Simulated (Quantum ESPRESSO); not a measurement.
**Mn$_{3}$Si: projected density-of-states run (part 3 of 3)**

Mn$_{3}$Si (Fm-3m, 4 atoms in the cell); Kohn-Sham DFT of a periodic cell, PBEsol, DFT+U, GBRV 1.5 PBEsol, spin-polarised (Quantum ESPRESSO 7.5); cutoff 612.26 eV, 7×7×7 k-mesh, fermi-dirac of 0.05 eV, collinear spins. The structure derives from an entry of the Crystallography Open Database.

Geometry of the input (Å; fractional positions):
```
0.0000  2.8610  2.8610
2.8610  0.0000  2.8610
2.8610  2.8610  0.0000
Mn 0.7500  0.7500  0.7500
Mn 0.2500  0.2500  0.2500
Mn 0.5000  0.5000  0.5000
Si 0.0000  0.0000  0.0000
```

Output, continued:
```
   -62.8077 -62.8054 -62.3211 -31.8069 -31.8054 -31.7524 -31.7034 -31.6771
   -31.6587 -31.2082 -31.1790 -31.1697   8.2299  10.8407  11.5618  12.5804
    12.6736  13.2984  13.8392  13.8439  14.0964  14.4585  14.5524  14.9698
    15.6075  15.7610  16.3097  16.4579  16.6470  17.3546  17.8444  21.2914
    24.5164  25.0708  25.2059  27.5879  27.6408

          k = 0.0000-0.4041 0.4041 (  1610 PWs)   bands (ev):

   -62.8100 -62.8036 -62.3199 -31.8014 -31.7845 -31.7385 -31.7269 -31.6933
   -31.6594 -31.1923 -31.1897 -31.1750   7.9886  10.9438  11.7622  12.1305
    12.6858  13.3723  13.7104  13.9882  14.0320  14.4099  14.5345  14.7672
    15.6406  15.8480  16.3545  16.6193  17.1120  17.5161  18.7094  21.2135
    24.5079  24.7816  25.0110  25.9140  27.3792

          k = 0.6061-0.0000 0.0000 (  1608 PWs)   bands (ev):

   -62.8105 -62.8032 -62.3218 -31.8268 -31.8268 -31.7647 -31.6602 -31.6602
   -31.6539 -31.2382 -31.1645 -31.1645   8.0882  10.4538  12.1970  12.5418
    13.3243  13.3243  13.3524  13.9566  13.9566  14.8169  15.0606  15.0606
    15.4333  15.9752  16.1014  16.1411  16.9249  16.9249  16.9428  20.9447
    22.1607  27.3107  27.3107  28.2675  28.3639

          k =-0.0000-0.6061 0.6061 (  1614 PWs)   bands (ev):

   -62.8088 -62.8043 -62.3223 -31.8240 -31.8238 -31.7643 -31.6727 -31.6630
   -31.6499 -31.2302 -31.1676 -31.1647   8.2688  10.6849  11.9040  12.3978
    13.2987  13.3548  13.6122  13.7355  13.8867  14.9163  14.9294  15.1597
    15.2508  15.8948  16.1079  16.5742  16.5894  16.6323  16.8479  21.1910
    22.7306  26.9399  27.4077  28.0779  28.3332

          k = 0.4041 0.2020 0.0000 (  1612 PWs)   bands (ev):

   -62.8149 -62.8002 -62.3179 -31.8039 -31.7821 -31.7533 -31.6946 -31.6935
   -31.6677 -31.2114 -31.1782 -31.1757   7.4131  10.7712  12.1982  12.4144
    12.7560  13.2155  13.3350  13.7864  14.2994  14.4637  14.6734  15.1546
    15.6164  16.0483  16.1807  16.4647  18.0101  18.1422  18.6065  22.0786
    23.0734  23.2028  25.0542  25.7368  28.7077

          k =-0.2020-0.4041 0.6061 (  1603 PWs)   bands (ev):

   -62.8093 -62.8042 -62.3203 -31.8127 -31.7713 -31.7590 -31.7191 -31.6768
   -31.6647 -31.2016 -31.1847 -31.1710   8.0788  10.7614  11.7244  12.3603
    12.7767  13.4702  13.5520  13.8123  14.2782  14.3991  14.4123  14.9659
    15.6523  15.8975  16.2865  16.4030  16.8498  17.8370  18.0551  22.1030
    23.0707  24.6310  25.4720  27.0187  27.9570

          k =-0.1010-0.5051 0.7071 (  1617 PWs)   bands (ev):

   -62.8091 -62.8041 -62.3216 -31.8297 -31.7987 -31.7622 -31.6952 -31.6585
   -31.6558 -31.2202 -31.1748 -31.1652   8.1984  10.7085  11.8637  12.5450
    12.9371  13.4012  13.5418  13.8844  14.0107  14.4789  14.8918  15.1664
    15.3465  15.9812  16.1246  16.4469  16.7001  17.0248  17.0680  21.8469
    23.0615  24.9837  27.0197  27.5079  29.1026

          k = 0.0000-0.4041 0.6061 (  1609 PWs)   bands (ev):

   -62.8065 -62.8062 -62.3217 -31.8300 -31.7771 -31.7520 -31.7311 -31.6614
   -31.6535 -31.2021 -31.1878 -31.1658   8.3199  11.1992  11.3151  12.4977
    12.7203  13.4546  13.7811  13.7921  14.1016  14.3077  14.8082  14.8723
    15.6173  15.8176  16.3234  16.3330  16.7050  17.0301  17.0872  22.2864
    24.3482  24.6557  25.1914  27.9181  28.1446

 ------ SPIN DOWN ----------

          k = 0.0000 0.0000 0.0000 (  1639 PWs)   bands (ev):

   -59.3991 -59.3554 -58.9144 -28.4104 -28.4104 -28.4104 -28.3774 -28.3774
   -28.3774 -27.8780 -27.8780 -27.8780   6.0598  14.2512  14.2512  14.2512
    15.2541  15.2541  16.9518  16.9518  16.9518  19.6173  19.6173  19.6173
    20.4010  20.4010  20.7893  20.7893  20.8396  22.5675  22.5675  22.5675
    24.4958  24.4958  24.4958  27.4824  27.4824

          k = 0.1010 0.1010-0.1010 (  1594 PWs)   bands (ev):

   -59.3958 -59.3567 -58.9161 -28.4331 -28.4182 -28.4182 -28.3730 -28.3730
   -28.3509 -27.8834 -27.8745 -27.8745   6.3256  13.7123  14.1669  14.1669
    15.5193  15.5193  16.7309  16.9165  16.9165  19.3020  19.3523  19.3523
    20.4332  20.4332  20.7384  20.7384  21.3240  22.7438  22.7438  23.0004
    23.3901  24.2893  24.2893  27.2415  27.2415

          k = 0.2020 0.2020-0.2020 (  1615 PWs)   bands (ev):

   -59.3872 -59.3607 -58.9200 -28.4420 -28.4318 -28.4318 -28.3676 -28.3676
   -28.3395 -27.8909 -27.8668 -27.8668   7.0623  12.4195  14.0658  14.0658
    16.0807  16.0807  16.4548  16.8774  16.8774  18.8235  18.8235  18.8401
    20.2724  20.2724  20.7048  20.7048  21.1664  22.2133  23.0765  23.0765
    23.8118  23.8118  24.8976  27.5156  27.5156

          k = 0.3030 0.3030-0.3030 (  1616 PWs)   bands (ev):

   -59.3769 -59.3673 -58.9233 -28.4407 -28.4407 -28.4249 -28.3652 -28.3652
   -28.3593 -27.8918 -27.8607 -27.8607   7.9741  11.0973  14.0251  14.0251
    16.6103  16.6103  16.6692  16.8701  16.8701  17.9863  18.3582  18.3582
    20.0262  20.0262  20.4958  20.7022  20.7022  22.4569  23.2797  23.2797
    23.4474  23.4474  26.5402  28.4063  28.4063

          k = 0.2020-0.0000 0.0000 (  1607 PWs)   bands (ev):

   -59.3947 -59.3570 -58.9166 -28.4430 -28.4430 -28.3888 -28.3874 -28.3523
   -28.3523 -27.8914 -27.8708 -27.8708   6.4126  13.4366  14.3148  14.3148
    15.4727  15.5209  16.4439  16.9974  16.9974  19.2213  19.2213  19.4141
    20.3894  20.5141  20.5552  20.7876  21.2253  22.6100  23.0477  23.0477
    23.7180  23.7180  24.4420  26.1406  28.9609

          k = 0.3030 0.1010-0.1010 (  1613 PWs)   bands (ev):

   -59.3882 -59.3598 -58.9198 -28.4609 -28.4595 -28.4070 -28.3699 -28.3426
   -28.3362 -27.9001 -27.8651 -27.8631   6.9881  12.6753  14.0255  14.2891
    15.7737  15.8864  16.1479  16.9899  17.0365  18.7586  18.8150  19.2959
    20.2999  20.3800  20.4704  20.7447  21.2387  21.8871  22.5260  22.9835
    24.3209  24.3689  24.7656  26.4069  28.6865

          k = 0.4041 0.2020-0.2020 (  1605 PWs)   bands (ev):

   -59.3790 -59.3649 -58.9234 -28.4659 -28.4558 -28.4269 -28.3566 -28.3437
   -28.3436 -27.8959 -27.8633 -27.8574   7.8600  11.5902  13.6301  14.1870
    15.8747  16.3968  16.5755  17.1030  17.1347  18.1966  18.3205  18.7952
    20.0951  20.1694  20.4120  20.5500  20.7525  21.7187  22.1716  23.1117
    24.5753  24.7589  26.1317  27.5493  28.7536

          k =-0.2020-0.4041 0.4041 (  1596 PWs)   bands (ev):

   -59.3730 -59.3696 -58.9245 -28.4600 -28.4556 -28.4218 -28.3744 -28.3534
   -28.3344 -27.8881 -27.8647 -27.8577   8.2729  11.0943  13.5363  14.0734
    15.9437  16.6452  16.8927  17.0413  17.4324  18.0064  18.1171  18.1970
    19.9394  20.1192  20.5000  20.5892  20.5967  21.8907  22.0437  22.9521
    24.5772  24.8176  27.3338  28.2171  28.2943

          k =-0.1010-0.3030 0.3030 (  1605 PWs)   bands (ev):

   -59.3820 -59.3632 -58.9223 -28.4641 -28.4341 -28.4324 -28.3699 -28.3609
   -28.3274 -27.8910 -27.8640 -27.8638   7.5601  12.0046  13.7128  13.9928
    15.8530  16.5288  16.6321  16.6969  17.2549  18.1577  18.6018  18.8817
    20.1322  20.3644  20.4171  20.7224  20.9803  22.0821  22.1175  22.6431
    24.3986  24.9932  25.5732  26.8569  28.7986

          k =-0.0000-0.2020 0.2020 (  1600 PWs)   bands (ev):

   -59.3908 -59.3588 -58.9185 -28.4525 -28.4380 -28.4035 -28.3907 -28.3504
   -28.3383 -27.8904 -27.8714 -27.8671   6.7477  13.0575  14.0133  14.1403
    15.6209  15.9480  16.4707  16.7809  17.0785  18.7832  19.0875  19.2473
    20.3063  20.5257  20.5988  20.7202  21.8943  22.3473  22.4278  22.4645
    23.9121  23.9296  25.3058  25.9364  28.5047

          k = 0.4041-0.0000 0.0000 (  1612 PWs)   bands (ev):

   -59.3847 -59.3607 -58.9218 -28.4865 -28.4865 -28.4123 -28.3408 -28.3251
   -28.3251 -27.9193 -27.8557 -27.8557   7.3672  12.2573  14.4628  14.4628
    15.3917  15.3989  16.0764  17.0958  17.0958  18.7196  18.7196  19.4461
    19.9028  20.3634  20.4100  20.5869  20.7583  21.6532  21.6532  23.2910
    24.3443  25.4774  25.4774  26.6859  29.2833

          k = 0.5051 0.1010-0.1010 (  1621 PWs)   bands (ev):

   -59.3785 -59.3635 -58.9246 -28.4968 -28.4946 -28.4255 -28.3301 -28.3206
   -28.3194 -27.9203 -27.8532 -27.8503   8.0562  11.7821  13.6510  14.4436
    15.1255  15.8265  16.4809  17.1838  17.2274  18.3689  18.4302  19.4080
    19.7674  20.1777  20.2596  20.4676  20.6953  20.9778  21.1901  23.5209
    24.7389  26.0709  26.3679  28.2763  29.0441

          k =-0.1010-0.5051 0.5051 (  1613 PWs)   bands (ev):

   -59.3722 -59.3682 -58.9261 -28.4899 -28.4882 -28.4202 -28.3655 -28.3286
   -28.3081 -27.8989 -27.8624 -27.8507   8.5690  11.6271  12.6855  14.2884
    15.1481  16.6433  16.6582  17.4558  17.5012  17.9076  18.1049  18.7162
    19.8584  20.1069  20.2963  20.5342  20.6104  20.9620  21.0063  23.4746
    25.9615  26.2774  26.3746  28.4951  28.5635

          k = 0.0000-0.4041 0.4041 (  1610 PWs)   bands (ev):

   -59.3749 -59.3671 -58.9251 -28.4822 -28.4630 -28.4094 -28.3894 -28.3471
   -28.3089 -27.8795 -27.8749 -27.8568   8.2584  11.8788  12.6908  14.0981
    15.4853  16.6246  17.0979  17.2109  17.3633  17.8081  18.1865  18.6266
    19.8516  20.4403  20.4434  20.6243  20.7727  21.1388  21.1959  23.2145
    25.7290  25.9396  26.2098  27.2800  28.2775

          k = 0.6061-0.0000 0.0000 (  1608 PWs)   bands (ev):

   -59.3765 -59.3634 -58.9260 -28.5140 -28.5140 -28.4343 -28.3094 -28.3094
   -28.3024 -27.9397 -27.8448 -27.8448   8.4616  11.4427  14.5857  14.5857
    14.5958  14.6754  16.8122  17.1628  17.1628  18.5694  18.5694  19.1131
    19.7282  20.1105  20.3426  20.4086  20.6108  20.6108  20.6468  23.4747
    24.2644  28.0642  28.0642  28.6212  28.9981

          k =-0.0000-0.6061 0.6061 (  1614 PWs)   bands (ev):

   -59.3742 -59.3650 -58.9267 -28.5107 -28.5106 -28.4337 -28.3264 -28.3123
   -28.2978 -27.9283 -27.8486 -27.8450   8.7047  11.4711  13.2906  14.5128
    14.6175  15.7394  16.8177  17.2773  17.3954  18.1788  18.4224  19.3997
    19.4121  19.9487  20.3992  20.4839  20.4855  20.5757  20.6739  23.5792
    24.6750  27.8746  28.0622  28.9763  29.1838

          k = 0.4041 0.2020 0.0000 (  1612 PWs)   bands (ev):

   -59.3817 -59.3627 -58.9228 -28.4853 -28.4598 -28.4232 -28.3513 -28.3480
   -28.3189 -27.9037 -27.8606 -27.8576   7.6342  12.1392  13.6657  14.0616
    15.6909  16.1376  16.3791  16.9776  17.2885  18.2381  18.5737  19.2070
    20.0747  20.2710  20.4993  20.6470  20.9310  21.3673  21.5012  23.5031
    24.7396  24.8336  26.0684  26.6911  29.2602

          k =-0.2020-0.4041 0.6061 (  1603 PWs)   bands (ev):

   -59.3741 -59.3674 -58.9254 -28.4967 -28.4461 -28.4315 -28.3814 -28.3287
   -28.3151 -27.8908 -27.8689 -27.8521   8.3616  11.6079  13.0012  14.0015
    15.5647  16.4910  16.7850  17.2611  17.5617  17.8566  18.1486  18.7218
    19.9451  20.1327  20.3240  20.5546  20.7092  21.0478  21.3064  23.6868
    24.9467  25.8892  26.6555  27.9348  28.8013

          k =-0.1010-0.5051 0.7071 (  1617 PWs)   bands (ev):

   -59.3743 -59.3656 -58.9264 -28.5174 -28.4805 -28.4315 -28.3539 -28.3073
   -28.3047 -27.9149 -27.8571 -27.8455   8.5697  11.6658  13.2348  13.7515
    15.3891  15.9536  16.7154  17.2455  17.5174  18.0948  18.2739  19.2458
    19.7286  19.9978  20.2763  20.4289  20.4696  20.6346  21.0102  23.8777
    24.9169  26.2679  27.8657  28.2418  29.7534

          k = 0.0000-0.4041 0.6061 (  1609 PWs)   bands (ev):

   -59.3705 -59.3692 -58.9268 -28.5178 -28.4534 -28.4199 -28.3989 -28.3108
   -28.3019 -27.8910 -27.8732 -27.8461   8.7124  12.1048  12.2650  13.7097
    15.4292  16.5869  16.6310  17.4016  17.7916  17.8463  18.0138  18.8543
    19.8450  20.1250  20.1589  20.3248  20.5705  20.6319  21.0906  24.0526
    25.8581  26.1420  26.4448  28.7013  28.9647

     the Fermi energy is    17.2274 ev

!    total energy              =    -642.44062566 Ry
     estimated scf accuracy    <          5.7E-10 Ry
     smearing contrib. (-TS)   =      -0.00239889 Ry
     internal energy E=F+TS    =    -642.43822677 Ry

     The total energy is F=E-TS. E is the sum of the following terms:
     one-electron contribution =    -304.01856554 Ry
     hartree contribution      =     180.21330703 Ry
     xc contribution           =     -83.95786289 Ry
     ewald contribution        =    -434.98463318 Ry
     Hubbard energy            =       0.30952781 Ry

     total magnetization       =     8.97 Bohr mag/cell
     absolute magnetization    =     9.50 Bohr mag/cell

     convergence has been achieved in  17 iterations

     Forces acting on atoms (cartesian axes, Ry/au):

     atom    1 type  1   force =     0.00000000   -0.00000000    0.00000000
     atom    2 type  1   force =    -0.00000000    0.00000000   -0.00000000
     atom    3 type  1   force =     0.00000000   -0.00000000    0.00000000
     atom    4 type  2   force =     0.00000000    0.00000000    0.00000000

     Total force =     0.000000     Total SCF correction =     0.000000

     Computing stress (Cartesian axis) and pressure

          total   stress  (Ry/bohr**3)                   (kbar)     P=      145.46
   0.00098884   0.00000000   0.00000000          145.46        0.00        0.00
   0.00000000   0.00098884   0.00000000            0.00      145.46        0.00
   0.00000000   0.00000000   0.00098884            0.00        0.00      145.46

=------------------------------------------------------------------------------=
   JOB DONE.
=------------------------------------------------------------------------------=
```

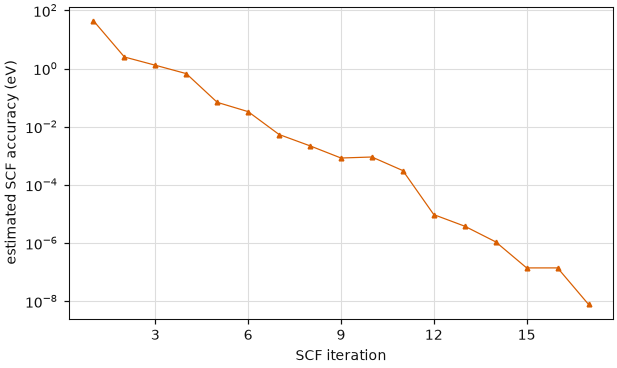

Fig. 1: Convergence of the self-consistent field: estimated SCF accuracy against the iteration. The field takes 17 iterations in all.

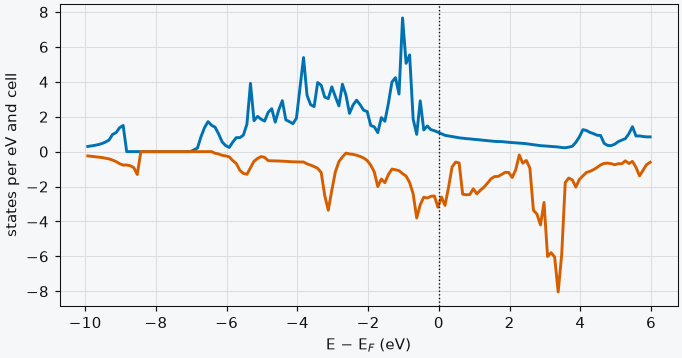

Fig. 2: Density of states from the levels on the mesh of the run, whose fine structure reflects that mesh, with energies from the Fermi level of the run (spin down drawn downwards). At the top of the window the curve may fall because the computed bands end.

Key numbers:

| quantity | value |
| --- | --- |
| outcome | converged |
| space group (tolerance 0.01 Å) | Fm-3m (225) |
| electrons treated | 49 |
| free energy | −8740.8500 eV |
| Fermi energy | 17.227 eV |
| gap on the k-point mesh | none (metallic) |
| net moment of the cell | 8.97 μB |
| integrated absolute moment | 9.50 μB |
| pressure | 14.55 GPa |
| largest force (length of the vector) | under 0.001 eV/Å |
| hardware | 2 threads of Arm Neoverse V2, 24 GiB of memory available, shared host |
| wall time | 2 min (CPU time 3.9 min) |
| peak memory | 0.3 GiB |

Notes:

The cell is under a pressure of 14.5 GPa at this level, so it is not at its volume of zero pressure.
